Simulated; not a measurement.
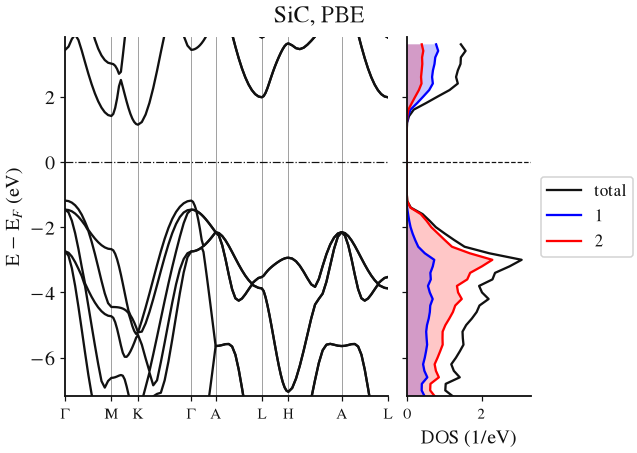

Band structure and density of states. Energies are counted from the Fermi level. The path runs straight from each named point to the next. The partial curves are projected on Löwdin-orthogonalised atomic shells.

System: SiC, space group P6_3mc, 4 atoms in the cell.

Method: DFT, PBE, PAW with the program's default frozen-core files, scalar-relativistic, no spin polarisation, 15×15×8 k mesh, 420 eV cutoff, Fermi-Dirac smearing of 0.08 eV.

Q: Assign each number in the legend. The candidates: C, Si.

A: 1 is Si; 2 is C.

Q: Metal, semiconductor or insulator, and what is the gap?

A: The material is gapped. The gap along this path is 2.33 eV and indirect, from the valence-band top at Γ to the conduction-band bottom at K; the smallest direct gap is 4.08 eV, at M.

The atoms aren't at rest in this cell (largest force 0.8 eV/Å), so the relaxed material can differ.

Timing: a run of the calculation behind this (4 atoms in its input) took 44 s (wall time) on one thread of Intel Xeon Platinum 8488C (Sapphire Rapids), with a peak memory of 0.44 GiB. The host was shared, so the time is rough. The program was a development build.
